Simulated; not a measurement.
System: SnI2.

Input file:

```
crystal:
  lattice:
    - [7.4831094337, 0.0, 0.0]
    - [0.0, 7.4831094337, 0.0]
    - [0.0, 0.0, 4.5592823992]
  atoms:
    - { symbol: Sn, position: [0.0, 0.0, 0.0] }
    - { symbol: Sn, position: [0.5, 0.5, 0.5] }
    - { symbol: I, position: [0.296300001, 0.296300001, 0.0] }
    - { symbol: I, position: [0.703699999, 0.703699999, 0.0] }
    - { symbol: I, position: [0.796300001, 0.203699999, 0.5] }
    - { symbol: I, position: [0.203699999, 0.796300001, 0.5] }
kpoints:
  mp_grid: { grid: [4, 4, 6] }
hamiltonian:
  xc: r2scan
  dispersion: rvv10
scf:
  occupations: { method: fermi_dirac, width: 0.03 }
relax:
  f_tol: 0.01
  cell: {}
  max_steps: 120
output:
  write_density: true
  write_potential: true
  elf: true
  volumetric_format: npy
```

Launched as:

```sh
dft run input.yaml --threads 2 --pin off --max-ram 2211MiB --backend cpu --events-out ev --progress --plain --runs-dir out
```

Below, planes, directions and counts refer to the conventional cell (a = 7.53 Å, b = 7.53 Å, c = 4.57 Å, α = 90.00°, β = 90.00°, γ = 90.00°).

The fields are those of the run's last geometry, not of the input's.

Space group P4₂/mnm; a cell that goes back to a database of computed crystals (as listed there, or changed since), not necessarily the ambient phase; started from the database structure prototype, which need not be the ambient phase.

Theory: DFT, r2SCAN+rVV10, plane waves, PAW.

Predict the valence pseudo-density and electron localisation function between the atoms.

Answer. Sn–I (3.15 Å): ρ is about 0.22 e/Å³ halfway; the ELF is about 0.40 at the midpoint and 0.30 at its lowest between the atoms.

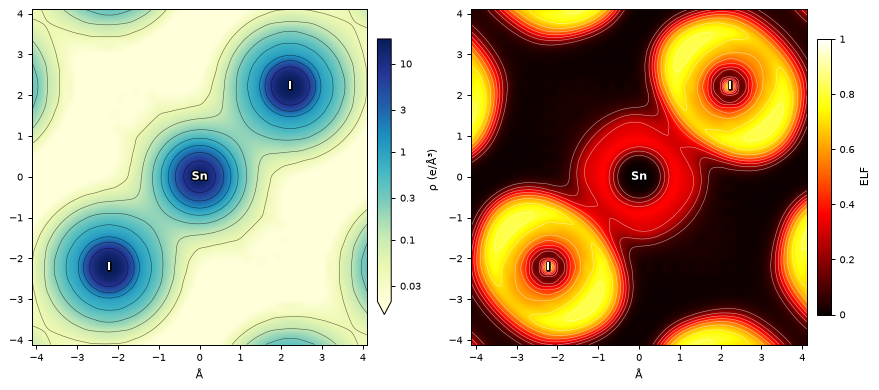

Computed valence pseudo-density and electron localisation function on the (001) plane of the conventional cell, in this order. 

Run time: the r2SCAN+rVV10 relaxation behind this (6 atoms in its input) took 35 s of wall time on 2 threads of AMD EPYC 9R45 (Zen 5), with a peak memory of 1.5 GiB. The host was shared, so the time is rough. The program was a development build.
